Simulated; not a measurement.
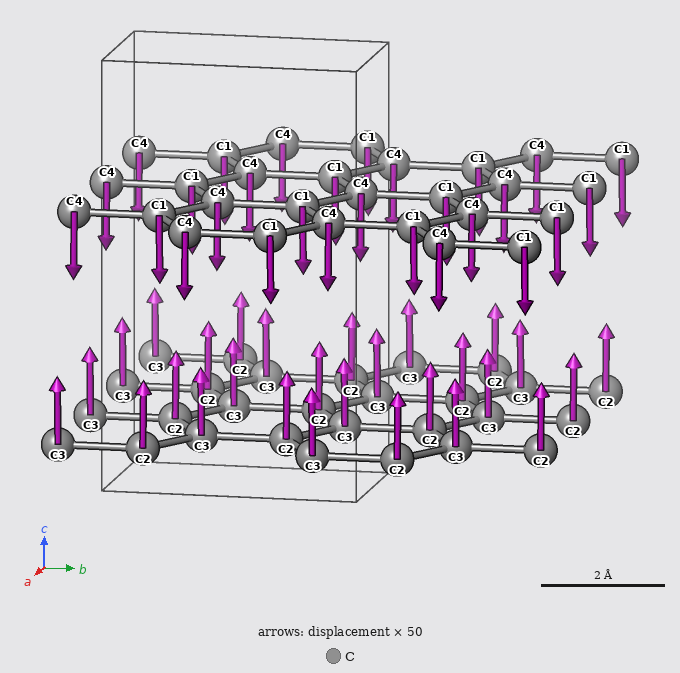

This is a relaxation of crystalline C (set up in Cmme). The starting structure is drawn; purple arrows show the displacements (the part carried along by the change of the cell is left out), 50 times their true length.

A ball-and-stick model of the conventional cell (2 times the calculation's cell), repeated 3 × 2 × 1 with one cell outlined, seen slightly off an axis. Lengths and directions refer to the drawn axes.

Case: relaxed functional: r2SCAN.

Theory: DFT r2SCAN, scalar-relativistic, plane waves, PAW.

Input
```yaml
crystal:
  lattice:
    - [1.22804797, -2.12706182, 0.0]
    - [1.22804797, 2.12706182, 0.0]
    - [0.0, 0.0, 7.17326776]
  atoms:
    - { symbol: C, position: [0.08337946, 0.91662054, 0.7531376] }
    - { symbol: C, position: [0.58337946, 0.41662054, 0.2468624] }
    - { symbol: C, position: [0.91662054, 0.08337946, 0.2468624] }
    - { symbol: C, position: [0.41662054, 0.58337946, 0.7531376] }
basis:
  ecutwfc: 500
kpoints:
  mp_grid: { grid: [18, 18, 6] }
hamiltonian:
  xc: r2scan
scf:
  occupations: { method: gaussian, width: 0.1 }
output:
  forces: true
  stress: true
  eigenvalues: true
relax:
  adjacent_minimum: "off"
  f_tol: 0.01
  max_steps: 60
  cell: { stress_tol: 0.05 }
```

Launched with:
```bash
dft run input.yaml --threads 1 --pin off --max-ram 2560MiB --backend cpu --events-out ev --progress --plain --runs-dir out
```

Question: What did the optimiser do to the structure, and how much energy did it gain?

Answer: The energy falls by 0.1 meV per atom in 3 accepted moves (5 points after the start). The largest force component goes from 0.022 to 0.0053 eV/Å. The pressure goes from −0.12 to −0.01 GPa. The line search rejected the trial step at point 1 of the run, counted from 0. The SCF was repeated once at an unchanged geometry on a basis and grid sized afresh for the cell, which shifted the energy by less than 0.05 meV per atom at most. The largest moves relative to the cell, 0.023 Å, are those of C1, C2, C3 and C4. C1 goes along −c. Cell: a unchanged at 2.456 Å, b 4.254 → 4.253 Å (0.0 %), c 7.173 → 7.118 Å (−0.8 %). Volume −0.8 %. The space group (tolerance 0.01 Å) goes from Cmme (No. 67) to Fmmm (No. 69). The run took 3.6 min on 1 thread of Intel(R) Xeon(R) Processor @ 2.50GHz (Skylake/Cascade Lake) (shared host), peak memory 0.58 GiB.

Limits of the set-up: without a dispersion correction the spacing of layers or molecules that only dispersion holds together is unreliable.
